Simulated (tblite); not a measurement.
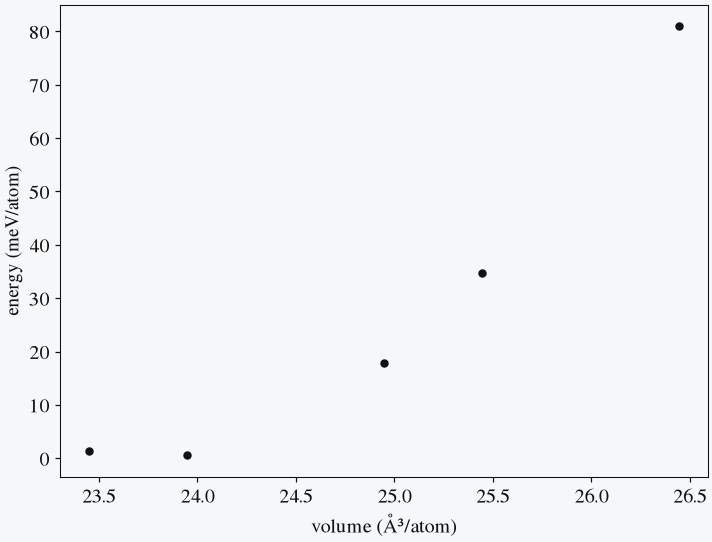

The figure shows the energy against volume for Bi₂Pd, space group C2/m (No. 12).

Cell as given: a = 6.715 Å, b = 6.715 Å, c = 5.665 Å, α = 101.92°, β = 101.92°, γ = 36.90°; 6 atoms.

Calculation (tblite 0.8.0): tight-binding or semiempirical theory, no spin polarisation; energies at scaled volumes of the given cell, shape and fractions fixed, counted from the fit's minimum, third-order Birch-Murnaghan fit. Level: GFN1-xTB.

| setting | value |
| --- | --- |
| k mesh | 1×1×1 |
| occupations | Fermi–Dirac |
| smearing width | 0.05 eV |
| potentials | the method's own minimal valence basis |
| program settings | supercell 2,2,2 |

The points at volume 24.45 Å³/atom and 25.95 Å³/atom are left out of the plot. What values does the calculation give there?

```json
{"volume (Å³/atom)": "24.45", "energy (meV/atom)": "6.31"}
{"volume (Å³/atom)": "25.95", "energy (meV/atom)": "55.88"}
```

Keep in mind: gamma point supercell; spin-orbit coupling left out, heavy elements; the atomic fractions, and in a volume scan the shape, are frozen while scaling, which makes layered, chain and framework solids too stiff.

Run times: 8 timed runs behind this took 0.86 to 6.2 s of wall time each (median 0.9 s), on one thread of Arm Neoverse V2. The hosts were shared with other jobs.
